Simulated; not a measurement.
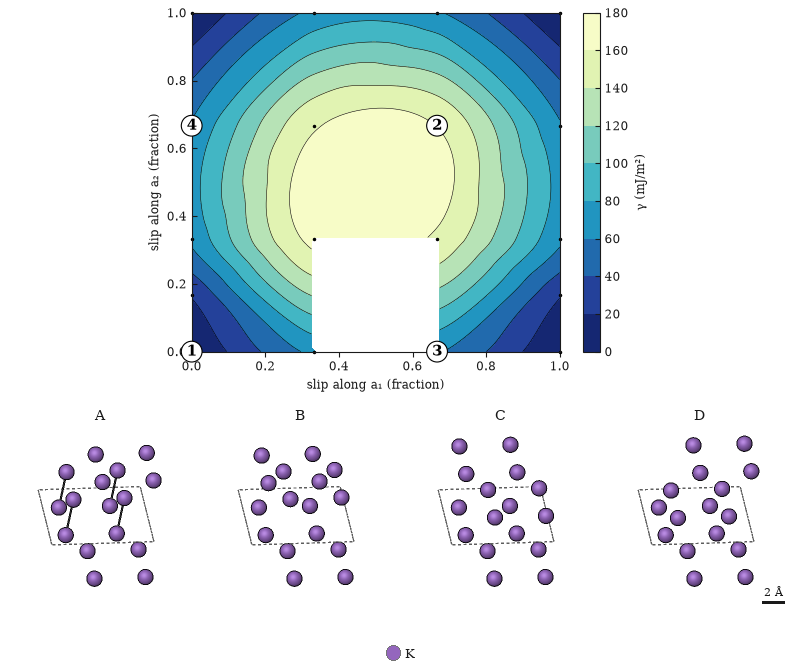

A crystal of K (P-1): the crystal above a cut along the (0 0 −1) plane of the conventional cell (between a plane of K below and one of K above, 3.35 Å apart) is slid rigidly over the whole in-plane cell (a gamma surface). One cut stands in each cell, which starts 13.4 Å high; nothing is relaxed, and the dashed outline marks the cut. The map is interpolated between the computed points (dots). The frames are shuffled; each belongs to one numbered point. The picture is a ball-and-stick view of the layers on both sides of the cut, seen obliquely from above.

All numbers below come from an electronic-structure code, DFT PBE, scalar-relativistic, plane waves, PAW. (plane-wave cutoff 420 eV; k-point mesh 13 × 13 × 5; occupations gaussian; smearing width 0.15 eV; no spin polarisation). Energies (free energies at the smearing named) are counted from the relaxed crystal.

Which frame belongs to which numbered point?

Point 1 is frame C, at (0.000, 0.000) and 0.0 mJ/m²; 2 is frame A, at (0.667, 0.667) and 159.3 mJ/m²; 3 is frame D, at (0.667, 0.000) and 62.3 mJ/m²; 4 is frame B, at (0.000, 0.667) and 62.2 mJ/m². The corners are the perfect crystal. The highest computed fault energy is 166.3 mJ/m² at (0.33, 0.33), and the lowest away from the corners 22.0 mJ/m² at (0.00, 0.17). Relaxation across the fault would lower these values.

Time and hardware: 10 of the runs behind this (PBE single point; inputs of 4 atoms) took 49 to 77 s of wall time each (median 55 s), on 2 threads of Arm Neoverse V1. Launch command: `dft run input.yaml --threads 2 --pin off --max-ram 5120MiB --backend cpu --events-out ev --progress --plain --runs-dir out`. The hosts were shared, so the times are rough. The program was a development build.
